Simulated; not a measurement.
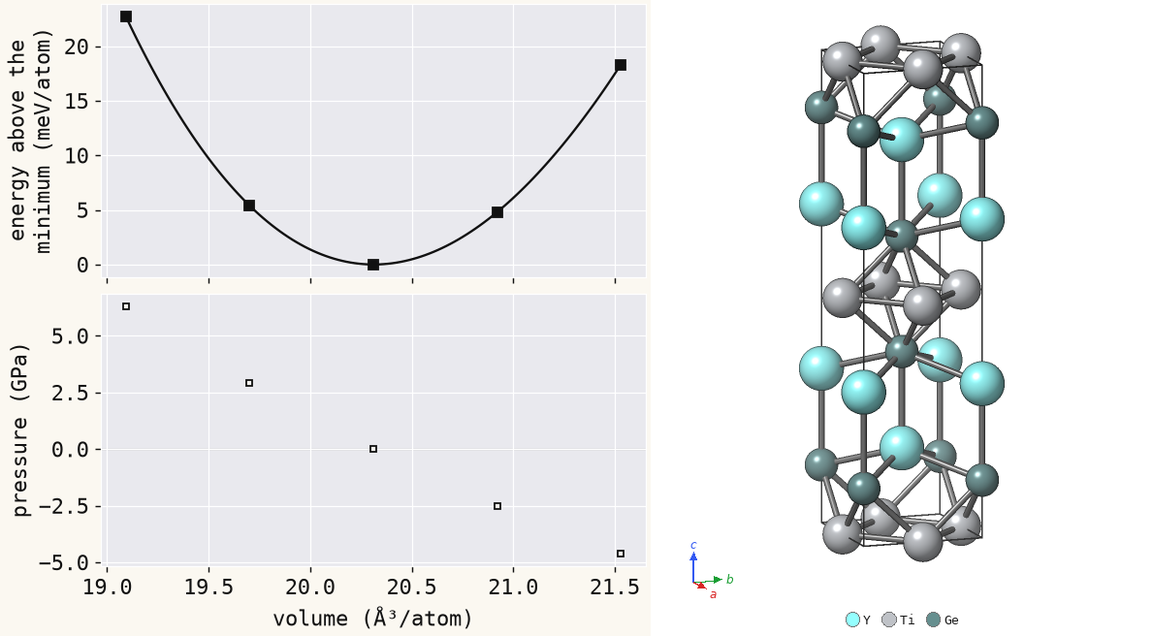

The picture above shows the energy above the minimum and pressure against volume for YTiGe, space group I4/mmm (No. 139). The conventional cell is drawn beside the plot.

Cell as given: a = 8.157 Å, b = 8.157 Å, c = 8.157 Å, α = 151.68°, β = 151.68°, γ = 40.47°; 6 atoms.

Computed with an electronic-structure code: third-order Birch-Murnaghan fit to density functional energies at scaled volumes of the given relaxed cell, shape and atoms relaxed at each volume (as far as symmetry leaves them free); energies count from the fitted minimum; plane waves with PAW datasets, Γ-centred k mesh. Level: PBEsol, no spin polarisation.

```tsv
setting	value
wave cutoff	420 eV
k mesh	12×12×12
occupations	Gaussian
smearing width	0.1 eV
```

### How stiff is the solid, and where is its volume at rest?

A third-order Birch–Murnaghan fit gives V0 = 20.31 Å³/atom, B0 = 89.1 GPa and B′ = 4.2.

### Read off the course of the pressure.

It falls from 6.32 GPa at volume 19.093 Å³/atom to −4.62 GPa at 21.530 Å³/atom, and changes sign near 20.31 Å³/atom.

### Is there a gap?

No, the levels on the k mesh show a metal at every point.

Wall times with 6 atoms in the input, where recorded: PBEsol cell relaxation, 3.8 min; PBEsol fixed-volume relaxation (4 runs), 3.5 to 4.2 min each. They ran on one thread of Arm Neoverse V1 or Arm Neoverse V2. The times give a sense of scale, and aren't a controlled comparison. The hosts were shared, so the times are rough. The program was a development build.
